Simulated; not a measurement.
**Geometry relaxation of NbSiAs (part 2 of 2)**

Continued. System: NbSiAs (6 atoms in the cell). Method: DFT r2SCAN, scalar-relativistic, plane waves, PAW, no spin polarisation; cutoff 500 eV, 10×10×6 k-mesh, Gaussian smearing of 0.1 eV. The structure was made by swapping elements on the sites of another compound; it need not be a known phase. It belongs to a series of runs on one base structure; here: Ta -> Nb on all its sites, cell and atoms relaxed.

Geometry of the input (Å; fractional positions):
```
3.4660  0.0000  0.0000
0.0000  3.4660  0.0000
0.0000  0.0000  7.7932
Nb 0.5000  0.0000  0.2545
Nb 0.0000  0.5000  0.7455
Si 0.0000  0.0000  0.0000
Si 0.5000  0.5000  0.0000
As 0.5000  0.0000  0.6128
As 0.0000  0.5000  0.3872
```

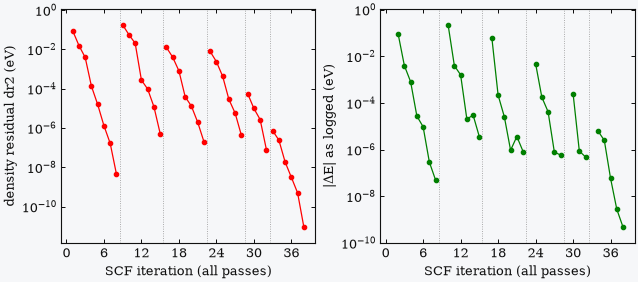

*Convergence of the self-consistent field: density residual dr2 and size of the energy change against the SCF iteration. The dotted lines part the SCF passes of the relaxation: geometry steps, rejected trials and re-solves on a re-selected basis.*

The 6 passes take 4 to 8 iterations each, 38 in all.

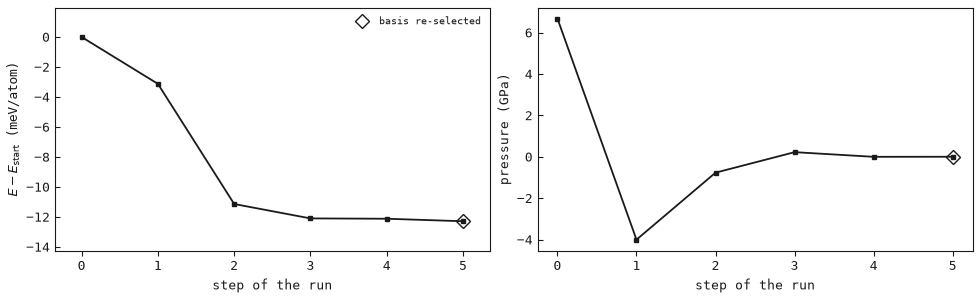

*Progress of the relaxation, step by step (the first geometry is step 0 here and step 1 in the log).*

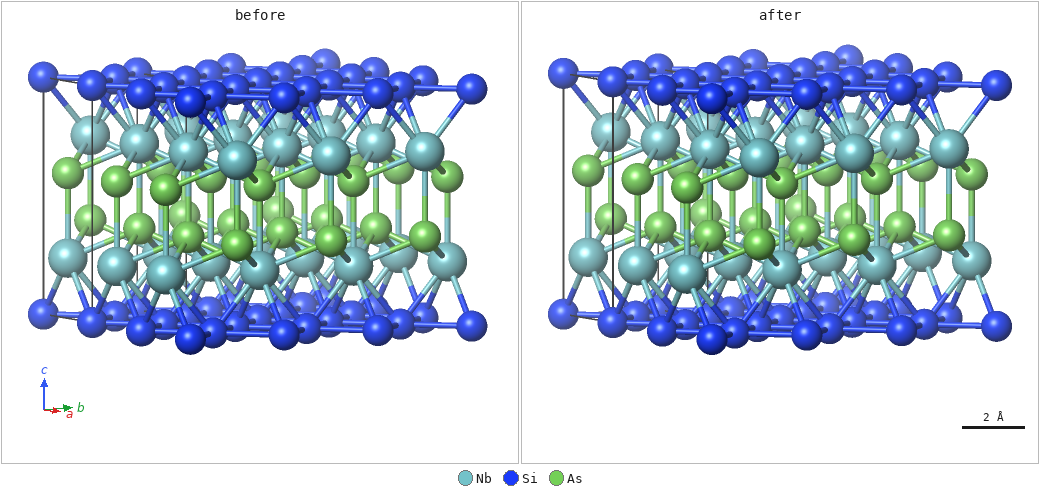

*Before (left) and after (right) the relaxation, at one scale (ball-and-stick view of the cell of the calculation, repeated 3 × 3 × 1, seen at an oblique angle).*

No atom moves by more than 0.005 Å relative to the cell. The volume changes by +3.8 %, with a = b 3.466 → 3.504 Å (+1.1 %), c 7.793 → 7.918 Å (+1.6 %). Among the contacts that change: Nb1–As5 2.793 → 2.841 Å, Nb1–Si3 2.634 → 2.669 Å, Nb1–As6 2.660 → 2.691 Å, Si3–Si4 2.451 → 2.478 Å. The space group stays P4/nmm (No. 129). Over 4 geometry steps the energy falls by 12.1 meV per atom. The largest force component goes from 0.12 to 0.003 eV/Å. Pressure: 6.68 GPa at the start and 0.00 GPa at the end. A last SCF at the same geometry on a re-selected plane-wave basis shifts the energy by −0.2 meV per atom. (Atoms are counted from 1 in the order of the input.)

```
basis re-selected at this cell: Δ(F+E_penalty+E_count) = -9.979e-4 eV, ΔP = +0.003 GPa vs the last step (what re-selecting the basis moved, of the pressure what is left beyond the Pulay correction that the steps carried, after the strain that the cell walked since its last selection, with what the two solves' SCF thresholds leave and, on support functions, any second-order correction that the steps lacked; it is no measure of the basis error at this ecutwfc). This SCF's stress stands 2.18e-2 GPa from its target on what of the cell is left free (relax.cell.stress_tol is 1.00e-1 GPa) and its largest allowed force component is 3.02e-3 eV/Å (relax.f_tol is 1.00e-2 eV/Å): within both
SCF converged after 6 iterations
Free energy (F): -20138.424438 eV
Harris-Foulkes:  -20138.424438 eV  (|F-HF|=1.46e-11)
Internal energy: -20138.418038 eV  (E = F + TS)
E sigma→0 (E₀):  -20138.421238 eV
Entropy (-TS):   -0.006400 eV (-1.067 meV/atom)
Fermi energy:    14.983477 eV
--- Per-component energies (eV) ---
  E_band       = -538.820293
  E_kinetic    = 1082.100504
  E_local      = -5715.412479  (includes V_loc(G=0)·N_el)
  E_nonlocal   = -1052.301505
  E_hartree    = 2817.494461
  E_xc         = -595.810158
  E_vxc        = -748.596018  (∫ρ·V_xc dr)
  E_paw        = -10915.462261  (= ΣΔE_a)
  E_vpaw       = 217.971936  (= ΣTr[D̂ρ^β])
  E_aug_tail   = 0.000004  (compensation charges beyond the density's cutoff)
  E_vtau       = 42.428163  (kinetic-family band-sum trace: ∫τ·v_τ [+ j·A + Jᵃ·Aᵃ] dr)
  E_ewald      = -5755.574062
  E_core_change = -3.452543  (= ΣΔE_core)
  E_smearing   = -0.006400  (= −TS)
  E_closure    = 0.000000  (closes the sum)
  Σ components = -20138.424438   (vs F -20138.424438, Δ=0.00e0)
--- Forces (eV/Å), atoms counted from 1 ---
  atom   1  Nb     0.00000000     0.00000000     0.00021868
  atom   2  Nb     0.00000000     0.00000000    -0.00021868
  atom   3  Si     0.00000000     0.00000000    -0.00000000
  atom   4  Si     0.00000000     0.00000000     0.00000000
  atom   5  As     0.00000000     0.00000000    -0.00302380
  atom   6  As     0.00000000     0.00000000     0.00302380
  max |Σ_I F_I| component: 2.08e-17 eV/Å
--- Stress (GPa, compression-positive) ---
        0.015723       0.000000       0.000000
        0.000000       0.015723       0.000000
        0.000000       0.000000      -0.021771
  P = ⅓ Tr σ = 0.0032 GPa (0.032 kbar)
--- Band table (eV; the first three rows and the last of 84) ---
  k-point 0: bands = ["-42.0051", "-42.0042", "-21.5640", "-21.5629", "-21.5592", "-21.5592", "-21.5529", "-21.5466", "-21.5456", "-21.5425", "-21.5425", "-21.5417", "-17.4399", "-17.3961", "-17.3510", "-17.3510", "-17.3459", "-17.3459", "0.6138", "2.5120", "3.5587", "9.6957", "10.2878", "11.2488", "11.2812", "11.2812", "12.2091", "12.8012", "12.8012", "14.0987", "14.3288", "14.3288", "15.7941", "15.8155", "15.9910", "16.6016", "16.9915", "16.9915", "19.1741"]
  k-point 1: bands = ["-42.0050", "-42.0042", "-21.5640", "-21.5629", "-21.5592", "-21.5592", "-21.5529", "-21.5466", "-21.5456", "-21.5425", "-21.5425", "-21.5417", "-17.4371", "-17.3989", "-17.3507", "-17.3507", "-17.3462", "-17.3462", "0.6711", "2.2800", "3.7785", "9.2108", "10.8663", "11.2685", "11.3229", "11.3229", "12.1715", "12.6391", "12.6391", "14.2313", "14.5530", "14.5530", "15.4979", "15.8054", "15.9784", "16.6952", "16.8744", "16.8744", "18.3065"]
  k-point 2: bands = ["-42.0049", "-42.0044", "-21.5640", "-21.5629", "-21.5592", "-21.5592", "-21.5529", "-21.5466", "-21.5456", "-21.5425", "-21.5425", "-21.5417", "-17.4296", "-17.4065", "-17.3501", "-17.3501", "-17.3469", "-17.3469", "0.8188", "1.8984", "4.1098", "8.7089", "11.3125", "11.4284", "11.4284", "11.6322", "12.0925", "12.3519", "12.3519", "14.3362", "15.0048", "15.0048", "15.1139", "15.8354", "15.9459", "16.5749", "16.5749", "16.9029", "17.3278"]
  k-point 83: bands = ["-41.9839", "-41.9839", "-21.5651", "-21.5651", "-21.5642", "-21.5642", "-21.5462", "-21.5462", "-21.5440", "-21.5440", "-21.5355", "-21.5355", "-17.4942", "-17.4942", "-17.4922", "-17.4922", "-17.3680", "-17.3680", "3.7574", "3.7574", "6.9723", "6.9723", "8.0439", "8.0439", "8.9568", "8.9568", "12.1231", "12.1231", "12.2698", "12.2698", "12.2960", "12.2960", "16.1436", "16.1436", "17.4334", "17.4334", "18.6589", "18.6589", "18.9741"]
--- Relaxed structure (5 steps of the walk, 5 accepted, 1 SCFs on fresh bases) ---
  F+E_penalty+E_count = -20138.42443825 eV   max|allowed force component| = 3.024e-3 eV/Å   (the final SCF, on the basis selected at the relaxed cell)
  cell:  # Å, volume = 97.2141 Å³
    - [3.503983424416028, 1.4700877734392342e-34, 0.0]
    - [1.4700877734392342e-34, 3.503983424416028, 0.0]
    - [0.0, 0.0, 7.917815667512433]
  atoms:
    - { symbol: Nb, position: [0.5, -1.8486090311705437e-35, 0.2543246477461809] }
    - { symbol: Nb, position: [-3.6109375821191346e-34, 0.5, 0.745675352253819] }
    - { symbol: Si, position: [1.902276575157657e-33, 3.881717202438342e-35, 1.8549501807696713e-20] }
    - { symbol: Si, position: [0.5, 0.5, 1.8549501807698097e-20] }
    - { symbol: As, position: [0.5, 4.780336543617918e-34, 0.6131460152401953] }
    - { symbol: As, position: [-1.8052879095496685e-33, 0.5, 0.38685398475980454] }
```

### Trajectory as extended XYZ (Å, eV, eV/Å), 6 frames, from step=1 to step=6
```
6
Lattice="3.4660 0.0000 0.0000 0.0000 3.4660 0.0000 0.0000 0.0000 7.7932" Properties=species:S:1:pos:R:3:forces:R:3 step=1 energy=-20138.35071 pressure_GPa=6.68
Nb    1.7330    0.0000    1.9831    0.0000   0.0000   0.1236
Nb    0.0000    1.7330    5.8102    0.0000   0.0000  -0.1236
Si    0.0000    0.0000    0.0000    0.0000   0.0000   0.0000
Si    1.7330    1.7330    0.0000    0.0000   0.0000   0.0000
As    1.7330    0.0000    4.7757    0.0000   0.0000  -0.0576
As    0.0000    1.7330    3.0175    0.0000   0.0000   0.0576
6
Lattice="3.5117 0.0000 0.0000 0.0000 3.5117 0.0000 0.0000 0.0000 8.0921" Properties=species:S:1:pos:R:3:forces:R:3 step=2 energy=-20138.36947 pressure_GPa=-4.00
Nb    1.7559    0.0000    2.0395    0.0000   0.0000   0.1494
Nb    0.0000    1.7559    6.0526    0.0000   0.0000  -0.1494
Si    0.0000    0.0000    0.0000    0.0000   0.0000   0.0000
Si    1.7559    1.7559    0.0000    0.0000   0.0000   0.0000
As    1.7559    0.0000    4.9547    0.0000   0.0000   0.1615
As    0.0000    1.7559    3.1374    0.0000   0.0000  -0.1615
6
Lattice="3.5185 0.0000 0.0000 0.0000 3.5185 0.0000 0.0000 0.0000 7.8990" Properties=species:S:1:pos:R:3:forces:R:3 step=3 energy=-20138.41754 pressure_GPa=-0.76
Nb    1.7592    0.0000    2.0091    0.0000   0.0000  -0.0202
Nb    0.0000    1.7592    5.8899    0.0000   0.0000   0.0202
Si    0.0000    0.0000    0.0000    0.0000   0.0000   0.0000
Si    1.7592    1.7592    0.0000    0.0000   0.0000   0.0000
As    1.7592    0.0000    4.8619    0.0000   0.0000  -0.1371
As    0.0000    1.7592    3.0371    0.0000   0.0000   0.1371
6
Lattice="3.5013 0.0000 0.0000 0.0000 3.5013 0.0000 0.0000 0.0000 7.9179" Properties=species:S:1:pos:R:3:forces:R:3 step=4 energy=-20138.42331 pressure_GPa=0.23
Nb    1.7506    0.0000    2.0148    0.0000   0.0000  -0.0227
Nb    0.0000    1.7506    5.9031    0.0000   0.0000   0.0227
Si    0.0000    0.0000    0.0000    0.0000   0.0000   0.0000
Si    1.7506    1.7506    0.0000    0.0000   0.0000   0.0000
As    1.7506    0.0000    4.8531    0.0000   0.0000   0.0026
As    0.0000    1.7506    3.0648    0.0000   0.0000  -0.0026
6
Lattice="3.5040 0.0000 0.0000 0.0000 3.5040 0.0000 0.0000 0.0000 7.9178" Properties=species:S:1:pos:R:3:forces:R:3 step=5 energy=-20138.42344 pressure_GPa=0.00
Nb    1.7520    0.0000    2.0137    0.0000   0.0000   0.0004
Nb    0.0000    1.7520    5.9041    0.0000   0.0000  -0.0004
Si    0.0000    0.0000    0.0000    0.0000   0.0000   0.0000
Si    1.7520    1.7520    0.0000    0.0000   0.0000   0.0000
As    1.7520    0.0000    4.8548    0.0000   0.0000  -0.0030
As    0.0000    1.7520    3.0630    0.0000   0.0000   0.0030
6
Lattice="3.5040 0.0000 0.0000 0.0000 3.5040 0.0000 0.0000 0.0000 7.9178" Properties=species:S:1:pos:R:3:forces:R:3 step=6 energy=-20138.42444 pressure_GPa=0.00
Nb    1.7520    0.0000    2.0137    0.0000   0.0000   0.0002
Nb    0.0000    1.7520    5.9041    0.0000   0.0000  -0.0002
Si    0.0000    0.0000    0.0000    0.0000   0.0000   0.0000
Si    1.7520    1.7520    0.0000    0.0000   0.0000   0.0000
As    1.7520    0.0000    4.8548    0.0000   0.0000  -0.0030
As    0.0000    1.7520    3.0630    0.0000   0.0000   0.0030
```

### Summary

| quantity | value |
| --- | --- |
| outcome | converged |
| space group (tolerance 0.01 Å) | P4/nmm (129) |
| electrons treated | 64 |
| free energy | −20138.4244 eV |
| Fermi energy | 14.983 eV |
| gap on the k-point mesh | none (metallic) |
| pressure | 0.00 GPa |
| final volume | 97.21 Å³ |
| largest force (length of the vector) at the end | 0.003 eV/Å |
| final cell | a = 3.504 Å, b = 3.504 Å, c = 7.918 Å, α = 90.00°, β = 90.00°, γ = 90.00° |
| wall time | 4.3 min |
| peak memory | 0.74 GiB |

Hardware used: one thread of Arm Neoverse V1. The host was shared, and the program was a development build.
